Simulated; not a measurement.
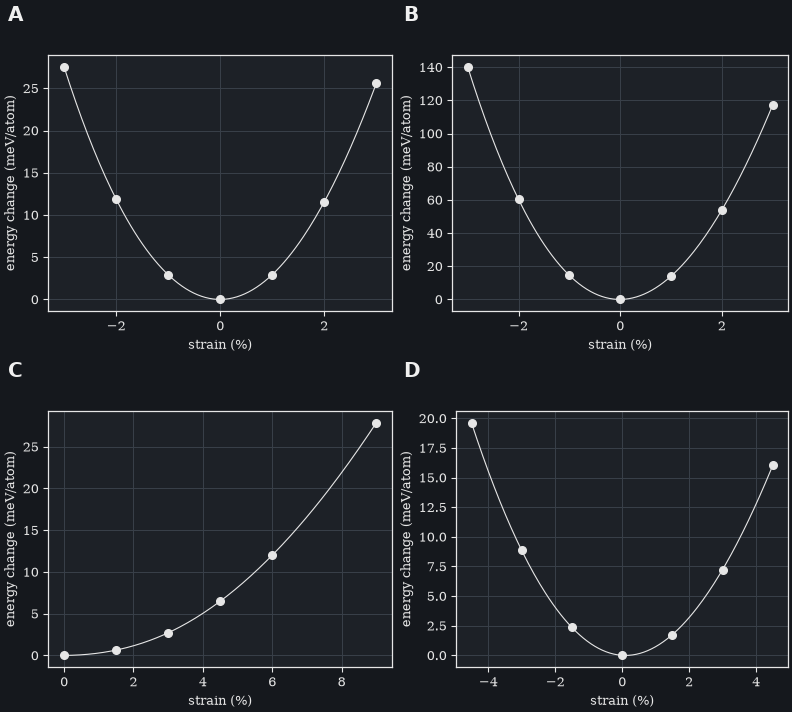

Each panel shows the energy change against strain for one of these solids: Ag, Im-3m (No. 229), 16.8 Å³/atom, strain kind shear ca; Cu, P6_3/mmc (No. 194), 11.3 Å³/atom, strain kind uniaxial c; Ti₂C, R-3m (No. 166), 12.8 Å³/atom, strain kind biaxial ab; W, Im-3m (No. 229), 15.7 Å³/atom, strain kind isotropic.

Computed with an electronic-structure code: energy, stress and cell of a relaxed crystal along a series of strains, atoms and what the cell freedom names relaxed within the symmetry; stress is positive in compression; plane waves with PAW datasets, Γ-centred k mesh; energies extrapolated to zero smearing. Level: PBEsol, no spin polarisation.

Question: Which panel belongs to which solid?

Answer: A is Ti₂C (energy change from 0.00 meV/atom to 27.54 meV/atom); B is W (energy change from 0 meV/atom to 140 meV/atom); C is Ag (energy change from 0.00 meV/atom to 27.86 meV/atom); D is Cu (energy change from 0.00 meV/atom to 19.62 meV/atom).

For Cu, limits of the calculation: given cell holds a small stress on this mesh.

Timing: 27 timed runs behind this (inputs of 2 to 9 atoms) needed 3.1 to 75 s of wall time each (median 34 s), on one thread of various AMD EPYC and Intel Xeon processors. The hosts were shared, so the times are rough. The program was a development build.
